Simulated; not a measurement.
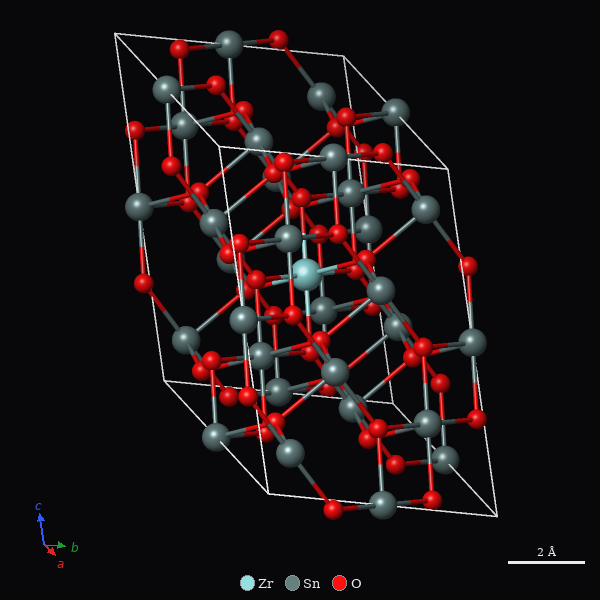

The figure gives a ball-and-stick picture of the atoms, viewed slightly off an axis. The edges of the supercell are marked. The host is SnO2, in a cell of 48 sites, and the cell is neutral.

Where does the cell differ from the host, and how?

Zirconium on a tin site (a substitutional impurity). It is bonded to six O in a distorted octahedral arrangement at about 2.1 Å. Some metal-metal contacts may not be counted.

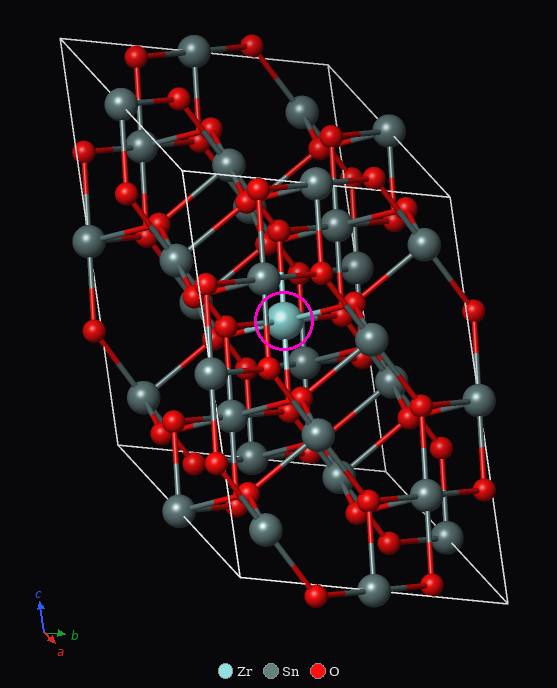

The same cell with a ring at the defect's site.

The atoms were relaxed in the host's cell with the program, DFT PBE, scalar-relativistic, plane waves, PAW.

Cost: the PBE relaxation behind this (48 atoms in its input) needed 72 s of wall time on 4 threads of Arm Neoverse V1, with a peak memory of 2.9 GiB. The machine was shared with other jobs. The program was a development build.
